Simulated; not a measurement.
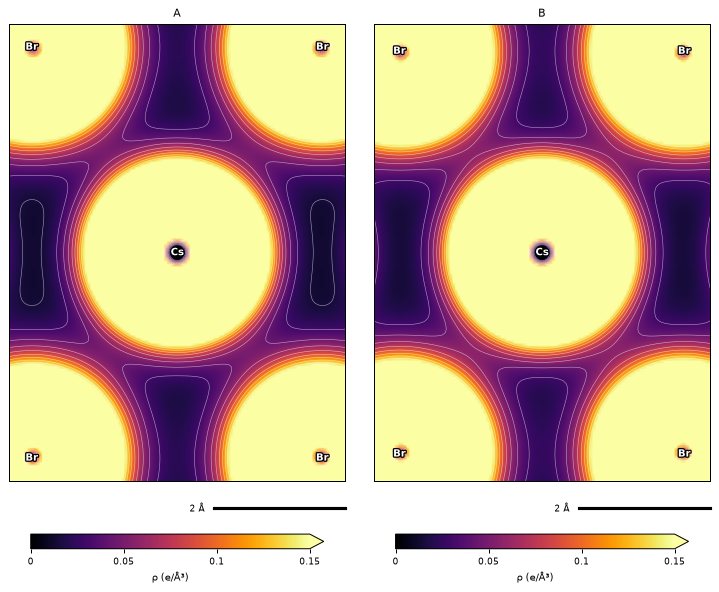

CsBr. The valence charge density (pseudo) of two cells that differ in size, on the (11̄0) plane of each (indices in the axes of the calculation cell), at one length scale and on one colour scale: A has 43.6 Å³ an atom and B 41.0.

Computed with an electronic-structure code, DFT PBE, scalar-relativistic, plane waves, PAW.

The density is the valence pseudo-density of a PAW calculation; it isn't the true density close to the nuclei.

**What changes from the larger cell to the smaller?**

From the larger cell to the smaller, Cs–Br goes from 3.84 to 3.76 Å, and the density at its midpoint from 0.05 to 0.06 e/Å³; the pressure goes from −0.3 to 0.4 GPa; the Kohn–Sham gap goes from 4.1 eV to 4.4 eV.

Cost: of two timed runs behind this (PBE single point; inputs of 2 atoms), the shorter took 1.9 s of wall time and the longer 2.1 s, on one thread of Arm Neoverse V1. The hosts were shared, so the times are rough. The program was a development build.
